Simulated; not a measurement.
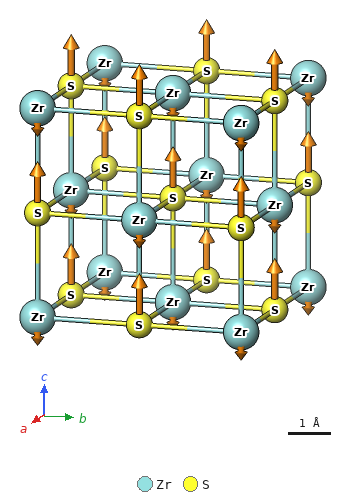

The lowest optical mode of a crystal of ZrS, space group Fm-3m (No. 225), at the zone centre. The orange arrows are the displacements of the atoms (eigenvector over the root of the mass), of arbitrary overall length and sign. Style: ball-and-stick. Shown: the conventional cell (4 times the calculation's cell), slightly off an axis. Lengths and directions refer to the drawn axes.

Method: DFT PBEsol, scalar-relativistic, plane waves, PAW.

Input file:
```yaml
crystal:
  lattice:
    - [0.0, 2.5844268702, 2.5844268702]
    - [2.5844268702, 0.0, 2.5844268702]
    - [2.5844268702, 2.5844268702, 0.0]
  atoms:
    - { symbol: Zr, position: [0.0, 0.0, 0.0] }
    - { symbol: S, position: [0.5, 0.5, 0.5] }
basis:
  ecutwfc: 420
kpoints:
  mp_grid: { grid: [16, 16, 16] }
hamiltonian:
  xc: pbesol
scf:
  occupations: { method: fermi_dirac, width: 0.15 }
output:
  eigenvalues: true
phonons:
  method: dfpt
  eigenvectors: true
  qmesh: [4, 4, 4]
  temperatures: { t_max: 1000, t_step: 100 }
  qpath:
    path:
      - [[0.0, 0.0, 0.0], [0.5, 0.0, 0.5], [0.625, 0.25, 0.625]]
      - [[0.375, 0.375, 0.75], [0.0, 0.0, 0.0], [0.5, 0.5, 0.5], [0.5, 0.25, 0.75], [0.5, 0.0, 0.5]]
    npoints: 8
```

Launched with:
```bash
dft run input.yaml --threads 2 --pin off --max-ram 6144MiB --backend cpu --events-out ev --progress --plain --runs-dir out
```

The frequencies depend somewhat on the k-mesh and the smearing.

> Is the structure stable against all modes at this point?

Yes: this softest mode has a real frequency, and so have all others here. That speaks for this wave vector alone: the rest of the zone isn't judged here. This is the T₁u mode (triply degenerate; one member of the set is drawn) at 7.78 THz, the only optical level, infrared-active by symmetry. The S sublattice moves against the Zr sublattice, along c; it stretches short S–Zr bonds (2.58 Å); the kinetic energy is shared as S 74 %, Zr 26 %. In this calculation the crystal has no gap, so free carriers would screen its infrared response.
